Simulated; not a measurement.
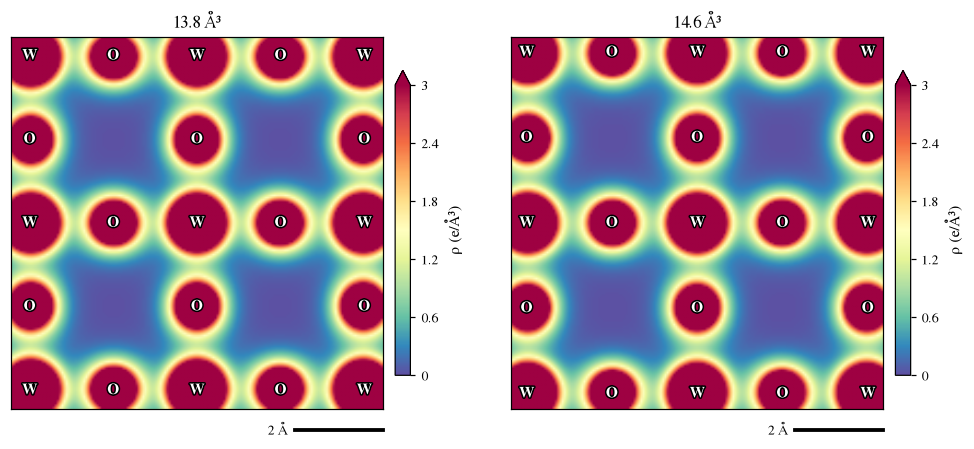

WO3. The valence charge density (pseudo) of cells scaled evenly to different volumes (given per atom above each panel), on the (010) plane of each (indices in the axes of the cell below), at one length scale and on one colour scale.

A structure from a database of computed crystals, not necessarily the ambient phase.

Level of theory: Kohn-Sham DFT of a periodic cell, PBEsol, built-in PAW.

The density is the valence pseudo-density of a PAW calculation; it isn't the true density close to the nuclei.

The largest cell:

```
W O
1.0
     3.88086    0.00000    0.00000
     0.00000    3.88086    0.00000
     0.00000    0.00000    3.88086
W O
1 3
Direct
  0.00000 0.00000 0.00000
  0.50000 0.00000 0.00000
  0.00000 0.50000 0.00000
  0.00000 0.00000 0.50000
```

| volume (Å³/atom) | W–O contact in the plane (Å) | ρ at its midpoint (e/Å³) | pressure (GPa) | gap on the mesh (eV) | 
| --- | --- | --- | --- | --- |
| 13.79 | 1.903 | 1.121 | −1.3 | 0.64 | 
| 14.34 | 1.928 | ? | ? | ? | 
| 14.61 | 1.940 | 1.020 | −13.6 | 0.56 | 

What values belong in the row with question marks?

Answer. Over the known rows ln ρ falls by 2.55 per Å of W–O distance (the line through the two), which gives 1.052 e/Å³ at 1.928 Å; the calculation gives 1.052 e/Å³. For the pressure, a straight line in volume between the neighbouring rows gives −9.6 GPa; the calculation gives −10.0, lower because pressure rises ever faster on compression. For the gap on the mesh, a straight line in volume between the neighbouring rows gives 0.59 eV; the calculation gives 0.58.

Timing: 3 timed runs behind this (PBEsol single point; inputs of 4 atoms) took 2.1 to 2.3 s of wall time each, on one thread of Intel Xeon at 2.3 GHz. Launch command: `dft run input.yaml --threads 1 --pin off --max-ram 3584MiB --backend cpu --events-out ev --progress --plain --runs-dir out`. The hosts were shared with other jobs. The program was a development build.
